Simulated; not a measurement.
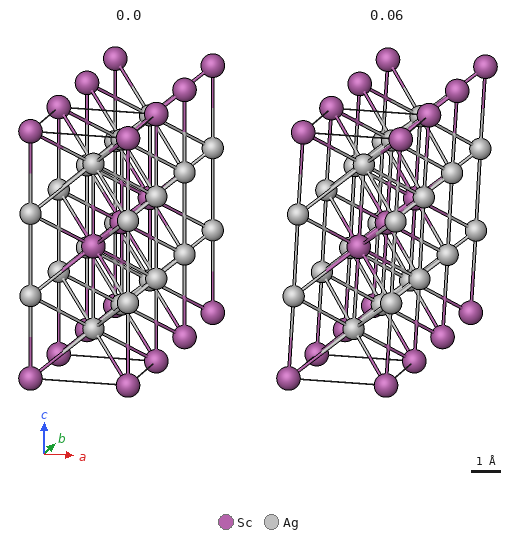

Solid ScAg2 (set up in I4/mmm), under shear of c along a (cell held, atoms relaxed), with energies (extrapolated to zero smearing) counted from the relaxed crystal, which is the row at zero. The picture shows the first and the last member. A ball-and-stick model of the cell of the calculation, repeated 1 × 3 × 1 with one cell outlined, seen slightly off an axis.

Computed with an electronic-structure code: DFT PBE, scalar-relativistic, plane waves, PAW. Set-up: plane-wave cutoff 420 eV; k-point mesh 10 × 10 × 4; occupations gaussian; smearing width 0.1 eV; no spin polarisation; atoms relaxed in a fixed cell; force threshold 0.008 eV/Å.

```tsv
strain	energy (meV/atom)	a (Å)	c (Å)
0.0	0.00	3.568	8.966
0.01	0.28	3.568	8.966
0.02	?	?	?
0.03	2.48	3.568	8.970
0.04	4.45	3.568	8.973
0.06	10.03	3.568	8.982
```

### Fill in the missing row.

A parabola through three neighbouring rows (0.0, 0.01, 0.03) gives, with Lagrange weights, (−0.3333)(0.00) + (1.0000)(0.28) + (0.3333)(2.48) = 1.11 meV/atom. The calculation gives 1.10 meV/atom (a = 3.568 Å, c = 8.968 Å). The estimate is 0.01 meV/atom too high. From the first member to the last: Ag–Ag 2.937 → 3.004 Å, Ag–Ag 2.937 → 2.874 Å, Ag–Sc 2.930 → 2.980 Å.

The whole series:

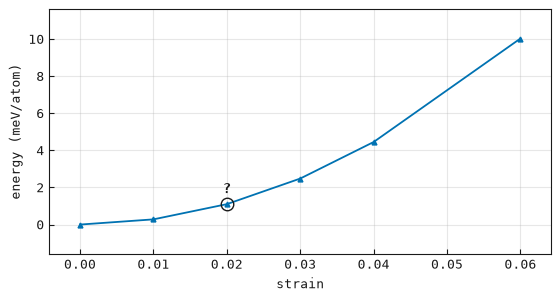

Wall-clock times with 6 atoms in the input, where recorded: PBE single point, 12 s; PBE relaxation (5 runs), 65 to 67 s each. They ran on one thread (processor not recorded). The times give a sense of scale, and aren't a controlled comparison. The program was a development build.
